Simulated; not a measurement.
Run report: Mg, geometry relaxation (part 3 of 3)

The same run, continued: Mg (4 atoms in the cell); DFT PBE, scalar-relativistic, plane waves, PAW, spin-polarised; cutoff 420 eV, 1×1×11 k-mesh, Gaussian smearing of 0.05 eV, collinear spins. The structure derives from a Materials Project entry. It belongs to a series of runs on one base structure; here: ladder chain of atoms.

Geometry of the input (Å; fractional positions):
```
12.0000  0.0000  0.0000
0.0000  9.3000  0.0000
0.0000  0.0000  5.7558
Mg 0.3741  0.5000  0.0000
Mg 0.3741  0.5000  0.5000
Mg 0.6259  0.5000  0.0000
Mg 0.6259  0.5000  0.5000
```

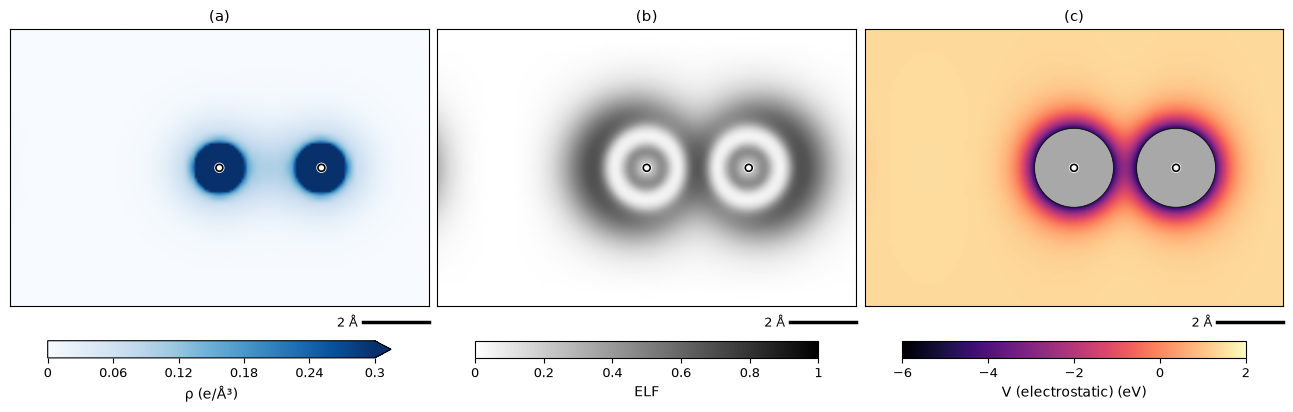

Figure 1. (a) valence electron density; (b) ELF; (c) electrostatic potential (local pseudopotential plus Hartree) felt by an electron on the (001) plane of the calculation cell, a cut from vacuum to vacuum. Circles mark the nuclei in the plane (Mg). Grey discs, where drawn, cover atomic cores. Atoms in the plane: Mg. Mg–Mg (3.09 Å): the density is about 0.1 e/Å³ at the midpoint; the ELF peaks at about 0.65 between the atoms. The density dies away to nearly zero in the vacuum. The plotted fields are those of the smooth pseudo-waves, so they aren't physical inside the PAW spheres.

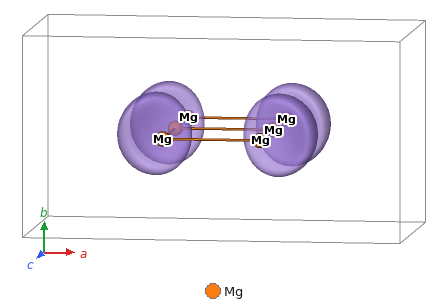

Figure 2. Isosurface of the electron localisation function at 0.8 (purple), seen from the side, at a tilt. Only the valence region is drawn (cores and ρ < 0.01 e/Å³ removed). Sticks mark near contacts. Counts are for one cell; the picture repeats the cell along the surface. Mg–Mg (3.09 Å): the ELF peaks at about 0.65 between the atoms.

Results in brief:

| quantity | value |
| --- | --- |
| outcome | converged |
| electrons treated | 40 |
| free energy | −7690.8803 eV |
| Fermi energy | −1.801 eV |
| gap on the k-point mesh | none (metallic) |
| net moment of the cell | 0.91 μB |
| integrated absolute moment | 0.96 μB |
| final volume | 660.16 Å³ |
| largest force (length of the vector) at the end | 0.001 eV/Å |
| wall time | 1.9 min (CPU time 3.5 min) |
| peak memory | 0.9 GiB |

Remarks:

The program warns: the exchange-correlation potential is rough where the density is thin.

Hardware used: 2 threads of Intel Xeon Platinum 8259CL (Skylake/Cascade Lake). The host was shared with other jobs. The program was a development build.
